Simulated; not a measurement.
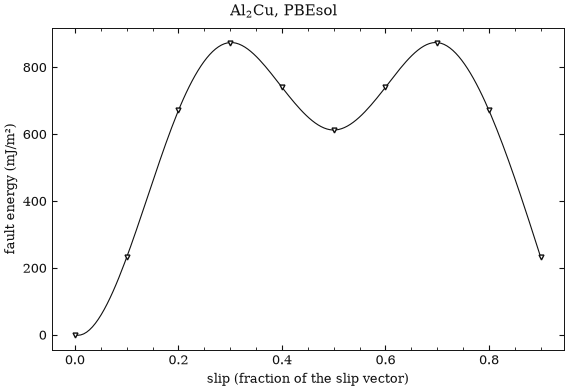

The plot gives the computed fault energy against slip for Al₂Cu, space group P4/mmm (No. 123).

The given structure:
```
CELL_PARAMETERS angstrom
0.00000 -4.08417 0.00000
0.00000 0.00000 -2.84639
12.25252 0.00000 0.00000
ATOMIC_POSITIONS crystal
Al 0.00000 0.50000 0.08332
Al 0.00000 0.50000 0.41665
Al 0.00000 0.50000 0.74998
Al 0.50000 0.50000 0.91665
Al 0.50000 0.50000 0.24998
Al 0.50000 0.50000 0.58332
Cu 0.00000 0.00000 0.24998
Cu 0.00000 0.00000 0.58332
Cu 0.00000 0.00000 0.91665
```

Method: rigid slide of a crystal across a plane by tilting cell vector c, one fault a cell, unrelaxed, by plane-wave density functional theory with PAW datasets, free energies less that of the undisturbed cell; scalar-relativistic. Level: PBEsol, no spin polarisation.

- wave cutoff: 420 eV
- k mesh: 11×16×4
- occupations: Gaussian
- smearing width: 0.15 eV
- k shift: (0, 0, 0) (mesh steps)
- start: relaxed
- height of the cut: 0 (fraction of cell vector c)
- slip vector: (1, -1) (multiples of cell vectors a and b)

The points at slip 0.6, 0.7, 0.8 and 0.9 follow from computed ones by symmetry.

From this curve and the settings, what does the calculation give for the shear traction at the same points?

The shear traction goes from 0.00 GPa at slip 0.0 to −8.31 GPa at 0.9, not monotonically, with a high of 8.31 GPa at 0.1.

```tsv
slip (fraction of the slip vector)	shear traction (GPa)
0.0	0.00
0.1	8.31
0.2	7.64
0.3	0.16
0.4	-4.15
0.5	0.00
0.6	4.15
0.7	-0.16
0.8	-7.64
0.9	-8.31
```

Run times: 6 of the runs behind this (PBEsol single point; inputs of 9 atoms) took 33 s to 2 min of wall time each (median 94 s), on 2 threads of Intel Xeon at 2.7 GHz. Launch command: `dft run input.yaml --threads 2 --pin off --max-ram 5120MiB --backend cpu --events-out ev --progress --plain --runs-dir out`. The hosts were shared, so the times are rough. The program was a development build.
